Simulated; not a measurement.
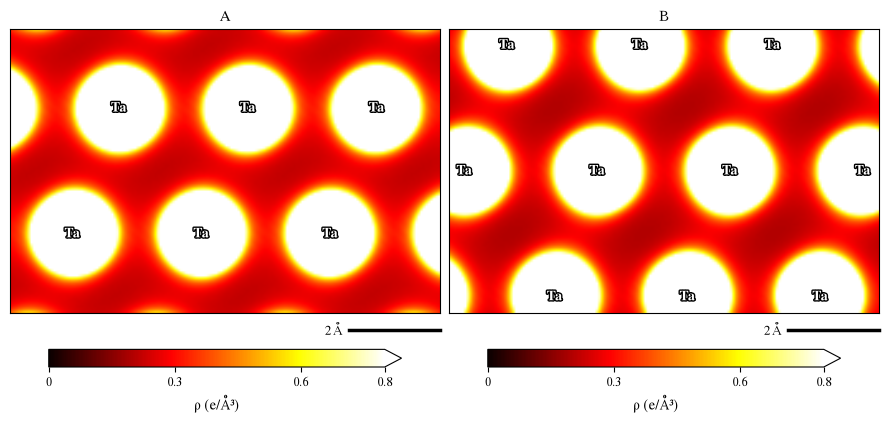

Ta. The valence charge density (pseudo) of two cells that differ in size and shape, on the (101̄) plane of each (indices in the axes of the calculation cell), at one length scale and on one colour scale; one has 18.0 and the other 19.1 Å³ an atom.

Computed with DFT, PBEsol, PAW with the program's default frozen-core files, scalar-relativistic.

Core electrons are frozen (PAW), and the valence fields are smoothed inside the atomic spheres.

The larger cell:

```
Ta
1.0
    -1.70082    1.70082    1.65128
     1.70082   -1.70082    1.65128
     1.70082    1.70082   -1.65128
Ta
1
Direct
  0.00000 0.00000 0.00000
```

The smaller cell: a = 2.832 Å, b = 2.832 Å, c = 2.832 Å, α = 108.64°, β = 108.64°, γ = 108.64°.

Q: Which panel shows the smaller cell, and what does the compression change?

A: Panel A is the smaller cell, by 6 % in volume. From the larger cell to the smaller, the shortest Ta–Ta contact goes from 2.92 to 2.83 Å, and the density at its midpoint from 0.28 to 0.32 e/Å³; the pressure goes from −14 to −3.4 GPa.

Of two timed runs behind this, the shorter needed 7.9 s of wall time and the longer 8.4 s, on one thread of Arm Neoverse V1. Launch command: `dft run input.yaml --threads 1 --pin off --max-ram 3072MiB --backend cpu --events-out ev --progress --plain --runs-dir out`. The hosts were shared, so the times are rough. The program was a development build.
